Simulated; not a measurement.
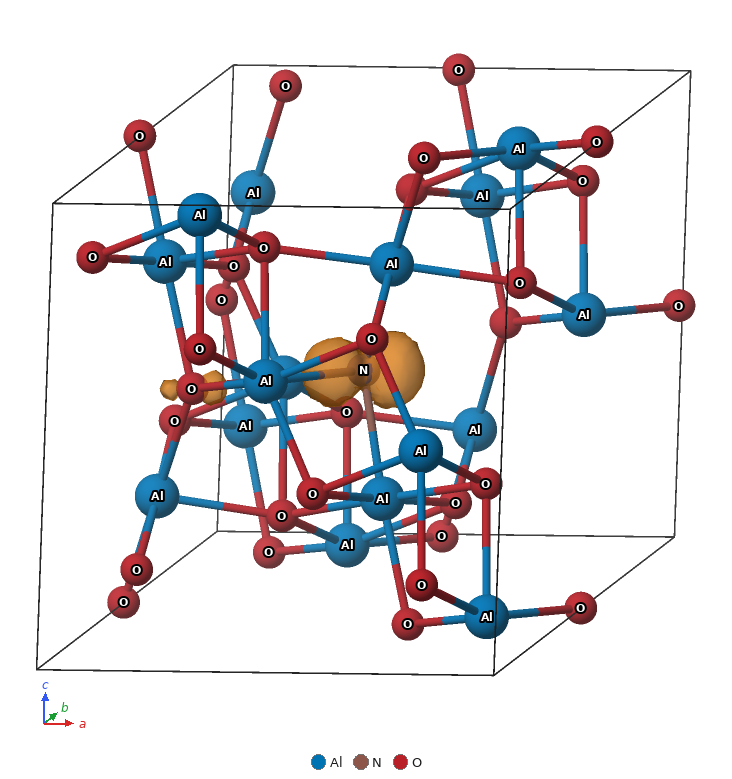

Figure. N on an oxygen site in Al2O3 (40-site supercell, relaxed). Density of the Kohn–Sham states between +0.53 and +0.67 eV from the Fermi level (set midway between the highest filled and lowest empty level), scaled to one electron: orange surface at 0.15 1/Å³, in the supercell (defect at the centre) seen at an oblique angle.

Host space group R-3; k mesh 3×3×3, Gaussian smearing of 0.05 eV; spin-polarised. The host cell comes from a database of computed structures, not from a measurement. Periodic copies of the defect are only 7.1 Å apart, so its states may overlap. The defect started at one place with small seeded moments; other sites and spin states weren't tried.

Level of theory: DFT PBE, scalar-relativistic, plane waves, PAW.

In a PAW calculation such maps are meaningful between the atoms, not at the nuclei.

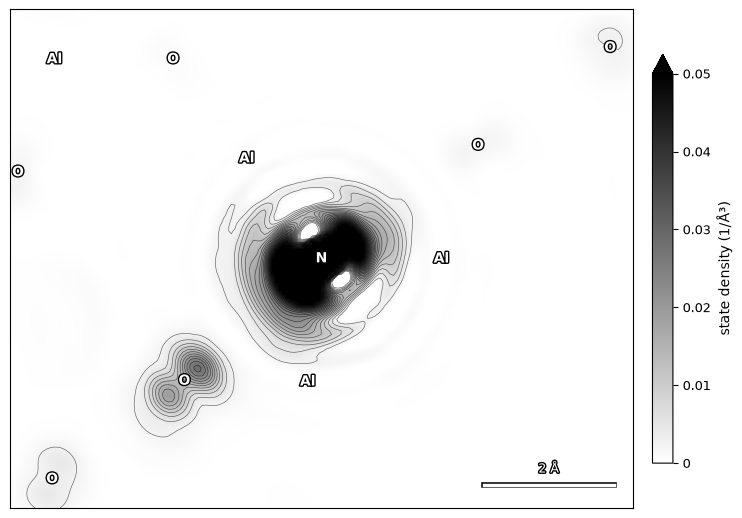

The same field as a map on a plane through the defect site (centre) and two of its neighbours; periodic copies of the defect may show near the edges.

Question: Describe this state.

Answer: The state is localised: about 95 % of it stands above the even share that like atoms far from the site hold, and about 70 % lies on the five atoms within 2.2 Å of the site, out of 40. The largest shares are on the N atom at the site (65 %) and one O atom 2.6 Å from the site (10 %).
Shares are sums over atomic cells sized by the Bader volumes.
Projected on a minimal set of atomic orbitals, a measure other than the cells, its character is N 2p (70 %) and O 2p (25 %).
The window holds 1 spin-orbital, empty, all of one spin.
The perfect supercell's gap on this k mesh is 6.1 eV (semilocal functionals narrow gaps, and a coarse mesh can miss the band edges).

Run times: 55 s (state densities), 6 s (perfect supercell) and 3.1 min (neutral defect), on 4 threads of Arm Neoverse V2, on a shared host.
